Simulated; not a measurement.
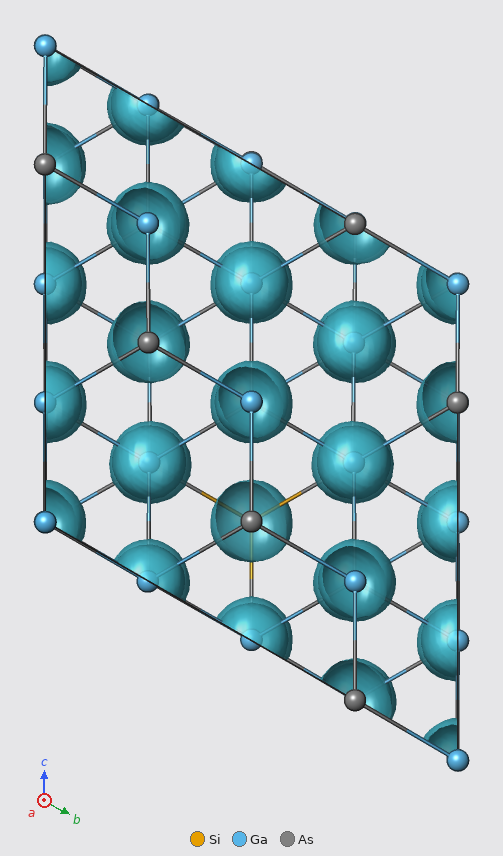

Figure. Ga15SiAs16 (cell with a defect). Isosurface of the valence charge density (pseudo) at 1 e/Å³ (cyan), seen along the a axis. Sticks mark near contacts.

Spin-polarised.

Computed with an electronic-structure code, DFT PBEsol, scalar-relativistic, plane waves, PAW.

In a PAW calculation such maps are meaningful between the atoms, not at the nuclei.

```
Si Ga As
1.0
     5.65786    5.65786   -5.65786
    -5.65786   -5.65786   -5.65786
    -5.65786    5.65786    5.65786
Si Ga As
1 15 16
Direct
  0.25000 0.50000 0.25000
  0.50134 0.25177 0.25000
  0.75000 0.00000 0.25000
  0.75000 0.50000 0.75000
  0.00177 0.50000 0.50134
  0.25000 0.25177 0.50134
  0.49823 0.99958 0.49823
  0.74958 0.74823 0.49823
  0.00177 0.75134 0.25000
  0.50134 0.50000 0.00177
  0.75042 0.24866 0.99866
  0.99866 0.24866 0.75042
  0.25000 0.00000 0.75000
  0.49823 0.74823 0.74958
  0.99866 0.00042 0.99866
  0.25000 0.75134 0.00177
  0.25000 0.50000 0.00442
  0.50096 0.25022 0.00022
  0.74926 0.99926 0.99904
  0.75074 0.50000 0.49978
  0.00442 0.50000 0.25000
  0.25000 0.25442 0.25000
  0.49978 0.00074 0.25000
  0.75074 0.74978 0.25000
  0.00022 0.75096 0.00022
  0.49978 0.50000 0.75074
  0.74926 0.24904 0.74926
  0.00022 0.25022 0.50096
  0.25000 0.00074 0.49978
  0.49558 0.74558 0.49558
  0.99904 0.99926 0.74926
  0.25000 0.74978 0.75074
```

How is the density connected at this value?

At this value the density breaks into separate islands; it holds about 70 % of the electrons treated as valence (semicore included). It bridges none of the near contacts. It is pinched off along the sampled Si–As (2.41 Å) and Ga–As (2.44 Å) contacts. On the grid the lowest density along these lines, outside the cores, is 0.51 e/Å³ (Si–As, 2.41 Å) and 0.45 e/Å³ (Ga–As, 2.44 Å).

The PBEsol relaxation behind this (32 atoms in its input) took 90 s (wall time) on 8 threads of Arm Neoverse V2, with a peak memory of 3.8 GiB. The command was `dft run input.yaml --threads 8 --pin off --max-ram 16384MiB --backend cpu --events-out ev --progress --plain --runs-dir out`. The host was shared, and the program was a development build.
